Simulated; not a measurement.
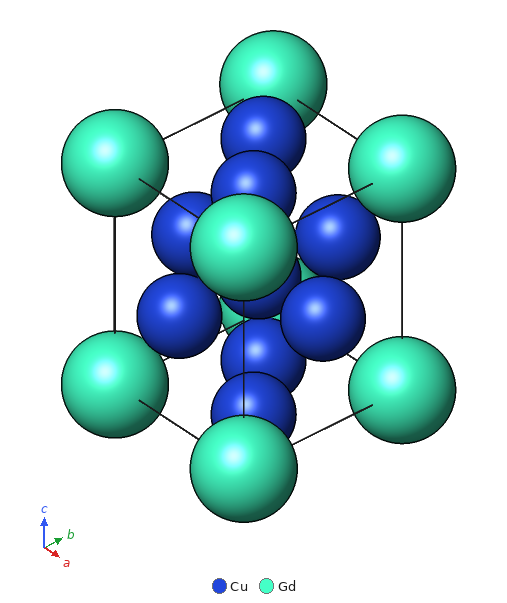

The figure gives a spheres-only picture of the atoms, viewed slightly off an axis. Lines trace the edges of the conventional unit cell. Cell: a = 4.98 Å, b = 4.98 Å, c = 4.05 Å, α = 90.00°, β = 90.00°, γ = 120.00°.

Note that this is a structure as deposited in the Crystallography Open Database, scaled to 96.5 % of the listed volume, and that it hasn't been relaxed. A calculation with the program used it as input.

Question: Describe the crystal.

Answer: The solid is GdCu5. The lattice is primitive hexagonal and the space group P6/mmm (No. 191). The arrangement is known as CaCu₅ type. Content of the cell: 1 Gd, 5 Cu (Z = 1). Around each Gd lie 18 Cu at about 2.9 to 3.2 Å. Some metal-metal contacts may not be counted.

Run with DFT, PAW plane waves, r2SCAN and these settings: 500 eV cutoff, k-points about 0.36 Å⁻¹ apart, Gaussian smearing of 0.19 eV, collinear spins.

Question: Which atoms carry magnetic moments in this run, and how do they order?

Answer: The state reached is antiferromagnetic. Sizes: Gd 7.1 μB; net moment 0.0 μB in the run's cell of 12 atoms.

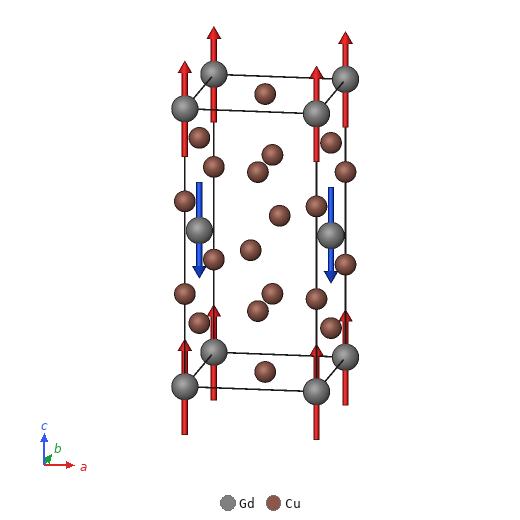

Site moments above 0.25 μB as arrows, small induced ones on non-metal atoms left out (red along the largest or up, blue against, purple across). The run's cell of 12 atoms is drawn in a reduced setting, so axes and origin can differ from the first picture.

Question: Is the electronic structure metallic or gapped?

Answer: No gap: in this calculation bands cross the Fermi level.

Question: What are the atomic charges by Bader's partition?

Answer: Gd +1.55 e; Cu -0.35 to -0.28 e.

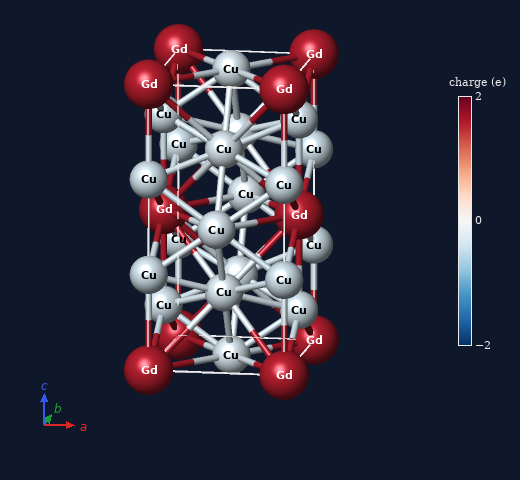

The atoms coloured by those charges. The run's cell of 12 atoms is drawn in a reduced setting, so axes and origin can differ from the first picture.

Question: Do the forces and the stress vanish for this geometry?

Answer: No. All forces vanish to within 0.01 eV/Å. The pressure is 1.8 GPa, so the cell would expand.

The run behind this (12 atoms in its input) took 2 min (wall time) on 2 threads (processor not recorded). The program was a development build.
